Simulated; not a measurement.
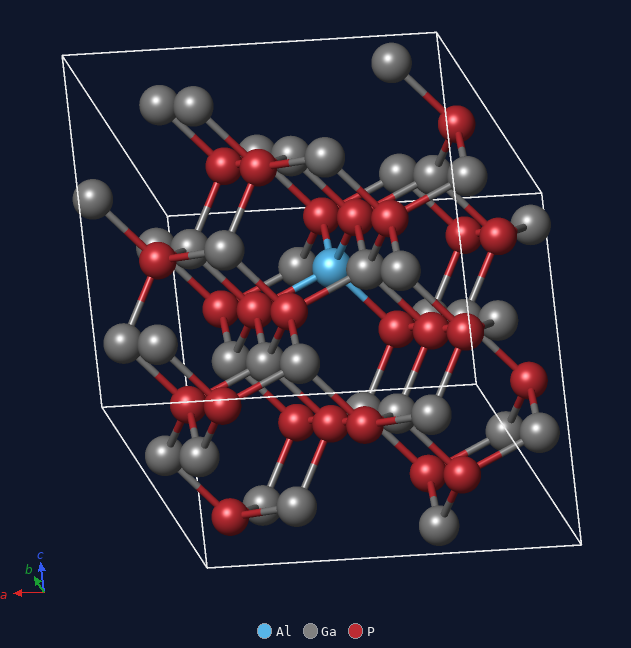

Ball-and-stick representation of a periodic structure, projected from a general direction. The simulation cell is outlined; an atom on or near a face, edge or corner is repeated at each equivalent position. Cell: a = 10.056 Å, b = 10.056 Å, c = 10.056 Å, α = 83.90°, β = 83.90°, γ = 83.90°.

The formula is AlGa23P24. The structure has R3 (No. 146) symmetry and a rhombohedral (trigonal R) lattice. The cell comprises 1 formula unit: 1 Al, 23 Ga, 24 P. Al is linked to four P in a tetrahedral arrangement at about 2.4 Å. Ga is linked to four P in a tetrahedral arrangement at about 2.4 Å. Counting atoms within bonding range gives coordination numbers of P 4. The bonds build a three-dimensional framework.

The cell started as a structure listed in the Materials Project, repeated into a supercell with a point defect put in. The atoms were relaxed in a fixed cell with the program, DFT PBE, scalar-relativistic, plane waves, PAW.

Cost: a run of the PBE relaxation behind this (48 atoms in its input) took 4.9 min of wall time on 4 threads of Arm Neoverse V2, with a peak memory of 4.4 GiB. The host was shared, so the time is rough. The program was a development build.
